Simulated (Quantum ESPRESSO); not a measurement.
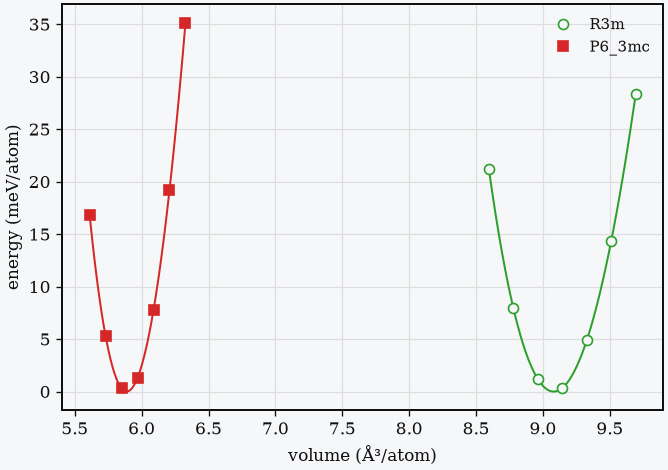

The figure shows the energy against volume, with one curve for each structure, for BN. Each energy curve has its own zero, so the curves don't rank the structures.

Computed with Quantum ESPRESSO 7.5: plane-wave DFT, no spin polarisation; energies at scaled volumes of the given cell, shape and fractions fixed, counted from the fit's minimum, third-order Birch-Murnaghan fit. Level: r2SCAN.

- occupations: Fermi–Dirac
- smearing width: 0.05 eV
- potentials: SG15 PBE 1.2
- wave cutoff: 1197 eV
- density cutoff: 4789 eV

Settings that differ: R3m: k mesh 9×9×9; P6_3mc: k mesh 9×9×4.

Tabulate the plotted points.

R3m:
```json
{"volume (Å³/atom)": "8.5960", "energy (meV/atom)": "21.19"}
{"volume (Å³/atom)": "8.7789", "energy (meV/atom)": "7.95"}
{"volume (Å³/atom)": "8.9618", "energy (meV/atom)": "1.19"}
{"volume (Å³/atom)": "9.1447", "energy (meV/atom)": "0.34"}
{"volume (Å³/atom)": "9.3276", "energy (meV/atom)": "4.89"}
{"volume (Å³/atom)": "9.5104", "energy (meV/atom)": "14.37"}
{"volume (Å³/atom)": "9.6933", "energy (meV/atom)": "28.34"}
```

P6_3mc:
```json
{"volume (Å³/atom)": "5.6110", "energy (meV/atom)": "16.79"}
{"volume (Å³/atom)": "5.7303", "energy (meV/atom)": "5.25"}
{"volume (Å³/atom)": "5.8497", "energy (meV/atom)": "0.30"}
{"volume (Å³/atom)": "5.9691", "energy (meV/atom)": "1.32"}
{"volume (Å³/atom)": "6.0885", "energy (meV/atom)": "7.79"}
{"volume (Å³/atom)": "6.2079", "energy (meV/atom)": "19.21"}
{"volume (Å³/atom)": "6.3273", "energy (meV/atom)": "35.15"}
```

Note: potentials made for another functional; the atomic fractions, and in a volume scan the shape, are frozen while scaling, which makes layered, chain and framework solids too stiff.

Of two timed runs behind this (r2SCAN equation of state; inputs of 2 to 4 atoms), the shorter took 8.9 min of wall time and the longer 20 min, on 2 MPI ranks of Intel Xeon 6975P-C (Granite Rapids). Launch command: `OMP_NUM_THREADS=1 mpirun -n 2 pw.x -nk 2 -in pw.in > pw.out`. The hosts were shared with other jobs, which can slow a run.
